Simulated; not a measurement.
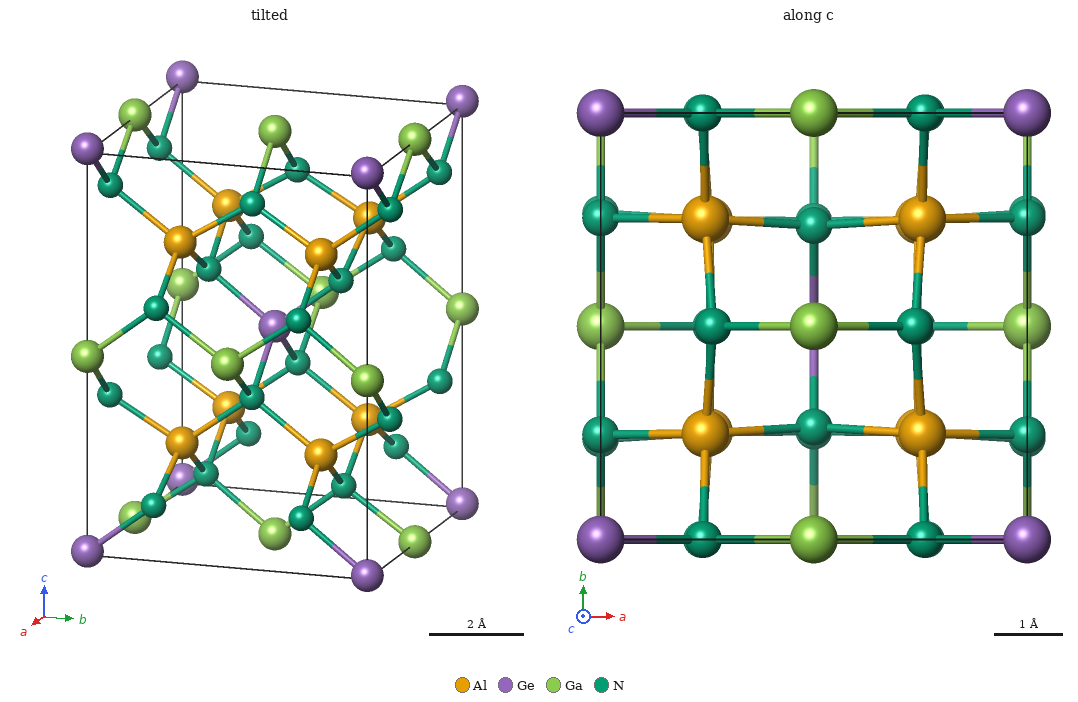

A ball-and-stick rendering, viewed slightly off an axis and along the c axis. Atoms at the boundary of the conventional unit cell (the box) are drawn once for each face, edge or corner they touch.

The composition is Al$_{4}$Ga$_{2}$GeN$_{8}$.

What are the neighbours of Al?

Each Al has four N in a distorted tetrahedral arrangement at about 1.9 Å.

Which atoms are bonded to Ge?

Four N in a tetrahedral arrangement at about 1.9 Å.

What is the topology of the bonding, in broad terms?

The bonds build a three-dimensional framework.

It goes back to a structure listed in the Materials Project, repeated into a supercell with a point defect put in. Later steps of the study changed the cell or its atoms. The atoms were relaxed in a fixed cell with DFT PBE, scalar-relativistic, plane waves, PAW.

Run time: a run of the PBE relaxation behind this (15 atoms in its input) took 4.9 s (wall time) on 4 threads of AMD EPYC 9R45 (Zen 5), with a peak memory of 0.68 GiB. The host was shared, and the program was a development build.
